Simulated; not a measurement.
**Run report: Li2O, single-point calculation**

The run: single-point calculation of Li2O (Fm-3m, 3 atoms in the cell). Method and program: DFT, PBE, plane waves, PAW, no spin polarisation.

The structure derives from an entry of the Crystallography Open Database.

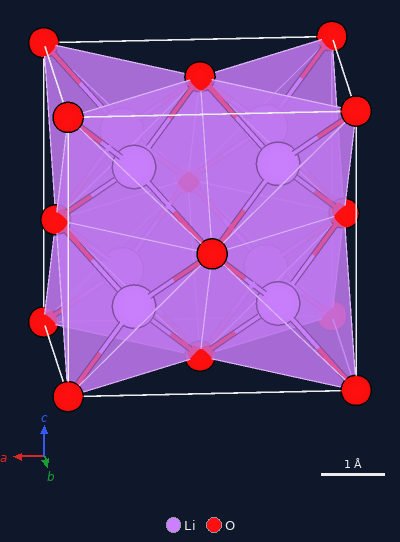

The structure as given in the input (polyhedral view of the cell 4 times as large as that of the calculation, set on its symmetry axes, seen at an oblique angle; polyhedra are completed across the faces of the cell). An atom can appear more than once, as a periodic image.

Input
```yaml
crystal:
  lattice:
    - [0.0, 2.3095007135, 2.3095007135]
    - [2.3095007135, 0.0, 2.3095007135]
    - [2.3095007135, 2.3095007135, 0.0]
  atoms:
    - { symbol: Li, position: [0.25, 0.25, 0.25] }
    - { symbol: Li, position: [0.75, 0.75, 0.75] }
    - { symbol: O, position: [0.0, 0.0, 0.0] }
basis:
  ecutwfc: 420
  ecutrho_ratio: 4
kpoints:
  mp_grid: { grid: [12, 12, 12] }
hamiltonian:
  xc: pbe
scf:
  occupations: { method: gaussian, width: 0.05 }
  convergence: { dr2_threshold: 1.0e-11 }
output:
  forces: true
  stress: true
```

Hardware: 4 threads of Arm Neoverse V1, 24 GiB of memory available, shared host.

Launched with:
```bash
dft run input.yaml --threads 4 --pin off --max-ram 9216MiB --backend cpu --events-out ev --progress --plain --runs-dir out
```

Output
```
Engine: dft, aarch64-unknown-linux-gnu
Pseudopotentials: kind: paw
Pseudopotential: Li, paw, valence charge 3, recommended cutoff 420 eV (normal), Li.paw
Pseudopotential: O, paw, valence charge 6, recommended cutoff 420 eV (normal), O.paw
Functional definition: PBE
  parameter kappa = 0.804
  parameter beta = 0.06672455060314922
  exchange = pbe_x(kappa = kappa, mu = beta*pi^2/3)
  correlation = pbe_c(beta = beta)
Crystal: 3 atoms, lattice volume = 24.637 Å³
Basis set: ecut = 420 eV, 531 PW (Γ), exchange–correlation on 48×48×48 points (8 copies of the dense FFT grid, shifted against one another)
Bands: 10, of which v1, the nominal top of the filled ones, is band 6 counted from 1 (5 counted from 0)
Symmetry: 48 space group operations
Space group: Fm-3m (ITA 225), of the structure as read, at distance tolerance 2.9e-5 Å
k-points: 72 of 1728
Non-local potential: Li, projectors of the file, l = 0: 3, l = 1: 2, l = 2: 1
Non-local potential: O, projectors of the file, l = 0: 2, l = 1: 2, l = 2: 1
PAW form: soft (Blöchl's): semilocal exchange-correlation on the pseudo side does not see the compensation charge
PAW one-centre angular grid: Li, 110 points (default); XC on 64 Gauss nodes
PAW one-centre angular grid: O, 110 points (default); XC on 64 Gauss nodes
Initial density: superposition of atomic densities (neutral atoms: chi_scale 0, normalization atom), corrected by the library's trained network
Initial wavefunctions: pseudopotential atomic-orbital guess
Functional: x = pbe(κ = 0.804, μ = 0.2195149727645171), c = pbe(β = 0.06672455060314922)
SCF iter   1: F=—  HF=-979.862599 eV  |F-HF|=—  |Δ(HF+E_count)|=         —  Δρ=4.97e-4  dr2=1.05e-5  ethr=1.77e-3  ⟨swp⟩=5.2  Hψ=4048  notcnv=0
preconditioner: auto → none  [insulator: Δε(μ)=4.989 eV  Ē_g=15.919 eV  σ=0.050 eV  W_gap=1.00  n_scr=8 (ndim 8)  ℏωp=21.2 eV  f_vac=0.000  D(μ)=0.00/eV (n_scr^D=0)  ε∞_Penn≈2.8]
SCF iter   2: F=—  HF=-979.862577 eV  |F-HF|=—  |Δ(HF+E_count)|=   2.22e-5  Δρ=5.82e-4  dr2=6.50e-5  ethr=8.72e-8  ⟨swp⟩=2.4  Hψ=1707  notcnv=0
SCF iter   3: F=—  HF=-979.862582 eV  |F-HF|=—  |Δ(HF+E_count)|=   5.29e-6  Δρ=2.59e-4  dr2=1.28e-5  ethr=8.72e-8  ⟨swp⟩=2.0  Hψ=1008  notcnv=0
SCF iter   4: F=—  HF=-979.862589 eV  |F-HF|=—  |Δ(HF+E_count)|=   6.73e-6  Δρ=4.00e-5  dr2=1.77e-7  ethr=8.72e-8  ⟨swp⟩=2.0  Hψ=1008  notcnv=0
SCF iter   5: F=—  HF=-979.862590 eV  |F-HF|=—  |Δ(HF+E_count)|=   1.09e-6  Δρ=1.01e-5  dr2=1.82e-8  ethr=1.48e-9  ⟨swp⟩=2.0  Hψ=866  notcnv=0
SCF iter   6: F=—  HF=-979.862590 eV  |F-HF|=—  |Δ(HF+E_count)|=   3.14e-9  Δρ=3.04e-6  dr2=1.83e-9  ethr=1.52e-10  ⟨swp⟩=1.4  Hψ=789  notcnv=0
SCF iter   7: F=—  HF=-979.862590 eV  |F-HF|=—  |Δ(HF+E_count)|=  3.50e-10  Δρ=1.10e-6  dr2=2.43e-10  ethr=1.52e-11  ⟨swp⟩=1.1  Hψ=730  notcnv=0
SCF iter   8: F=—  HF=-979.862590 eV  |F-HF|=—  |Δ(HF+E_count)|=  5.05e-11  Δρ=2.95e-7  dr2=1.78e-11  ethr=2.03e-12  ⟨swp⟩=1.5  Hψ=817  notcnv=0
SCF iter   9: F=-979.862590 eV  HF=-979.862590 eV  |F-HF|=6.82e-13  |Δ(HF+E_count)|=  3.75e-12  Δρ=4.90e-8  dr2=4.86e-13  ethr=1.00e-12  ⟨swp⟩=4.0  Hψ=2160  notcnv=0
SCF 1 converged in 9 iterations: F = -979.862590 eV  dr2 = 4.86e-13
  greatest PAW one-centre occupation: 1.000 electrons in one spin orbital (limit 2), on the Li atom at site 1 (counted from 0), in its partial waves of l = 0
```

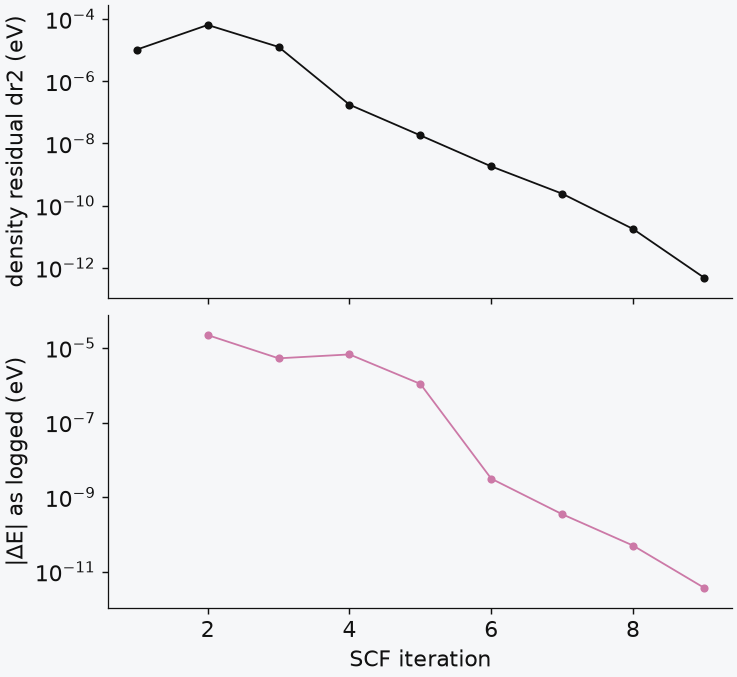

Convergence of the self-consistent field: density residual dr2 and size of the energy change against the SCF iteration. The residual comes down, with one marked jump up, by a factor of about 6, at step 2.

```
SCF converged after 9 iterations
Free energy (F): -979.862590 eV
Harris-Foulkes:  -979.862590 eV  (|F-HF|=6.82e-13)
Internal energy: -979.862590 eV  (E = F + TS)
E sigma→0 (E₀):  -979.862590 eV
Fermi energy:    5.429043 eV
--- Per-component energies (eV) ---
  E_band       = -173.686722
  E_kinetic    = 222.674018
  E_local      = -568.013362  (includes V_loc(G=0)·N_el)
  E_nonlocal   = -18.086390
  E_hartree    = 187.842336
  E_xc         = -97.566720
  E_vxc        = -124.862768  (∫ρ·V_xc dr)
  E_paw        = -200.222548  (= ΣΔE_a)
  E_vpaw       = -61.085493  (= ΣTr[D̂ρ^β])
  E_aug_tail   = 0.002617  (compensation charges beyond the density's cutoff)
  E_ewald      = -506.492540
  E_smearing   = -0.000000  (= −TS)
  E_closure    = 0.000000  (closes the sum)
  Σ components = -979.862590   (vs F -979.862590, Δ=0.00e0)
--- Forces (eV/Å), atoms counted from 1 ---
  atom   1  Li     0.00000000     0.00000000    -0.00000000
  atom   2  Li     0.00000000     0.00000000     0.00000000
  atom   3  O     -0.00000000     0.00000000    -0.00000000
  max |Σ_I F_I| component: 2.78e-17 eV/Å
--- Stress (GPa, compression-positive) ---
        0.369204       0.000000       0.000000
        0.000000       0.369204       0.000000
        0.000000       0.000000       0.369204
  P = ⅓ Tr σ = 0.3692 GPa (3.692 kbar)
```

Key numbers

| quantity | value |
| --- | --- |
| outcome | converged |
| space group (tolerance 0.01 Å) | Fm-3m (225) |
| electrons treated | 12 |
| free energy | −979.8626 eV |
| Fermi energy | 5.429 eV |
| pressure | 0.37 GPa |
| largest force (length of the vector) | under 0.001 eV/Å |
| wall time | 0.53 s (CPU time 1.6 s) |
| peak memory | 0.28 GiB |

Remarks

Settings chosen away from the usual ones: scf.convergence.dr2_threshold = 1e-11.
